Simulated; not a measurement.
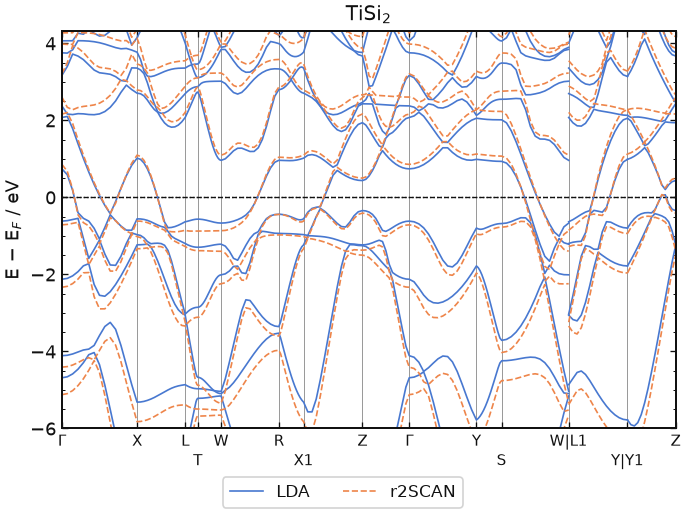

Band structures of TiSi₂, space group Immm, 3 atoms in the primitive cell (a = 4.78 Å, b = 4.78 Å, c = 4.78 Å, α = 144.10°, β = 138.02°, γ = 56.40°), by two methods on the same cell. Each is counted from its own Fermi level.

Question: What changes from one method to the other?

Answer: Both give a metal. Levels within 1 eV of the Fermi level in either run differ by 0.10 eV on average and by 0.31 eV at most (between L and T). Filled levels 1 to 5 eV under it lie 0.27 eV deeper on average in r2SCAN than in LDA.

Settings. LDA: built-in PAW, no spin polarisation, no spin-orbit coupling, 12×12×12 k mesh, 420 eV cutoff, Fermi-Dirac smearing of 0.05 eV. r2SCAN: built-in PAW, no spin polarisation, no spin-orbit coupling, 12×12×12 k mesh, 500 eV cutoff, Fermi-Dirac smearing of 0.05 eV.

In reduced coordinates of the cell that was run, X is (−0.281, 0.281, 0.281), L is (−0.489, 0.489, 0.072), T is (−0.5, 0.5, 0), W is (−0.75, 0.25, 0.25), R is (−0.5, 0, 0.5), X1 is (−0.719, −0.281, 0.719), Z is (−0.5, −0.5, 0.5), Y is (−0.291, 0.291, −0.291), S is (−0.5, 0, 0), L1 is (−0.511, 0.511, −0.072) and Y1 is (−0.709, −0.291, 0.291). The cell is at −7 GPa in LDA and −2 GPa in r2SCAN. The PAW data sets were made with another functional. The cell comes from a database of computed structures, and whether it is the stable form of this composition wasn't checked.

Wall time of the runs with 3 atoms in the input: LDA band structure, 8.7 s; r2SCAN band structure, 23 s. They ran on 2 threads of Arm Neoverse V1. Launch command: `dft run input.yaml --threads 2 --pin off --max-ram 5632MiB --backend cpu --events-out ev --progress --plain --runs-dir out`. The times give a sense of scale, and aren't a controlled comparison. The hosts were shared, and the program was a development build.
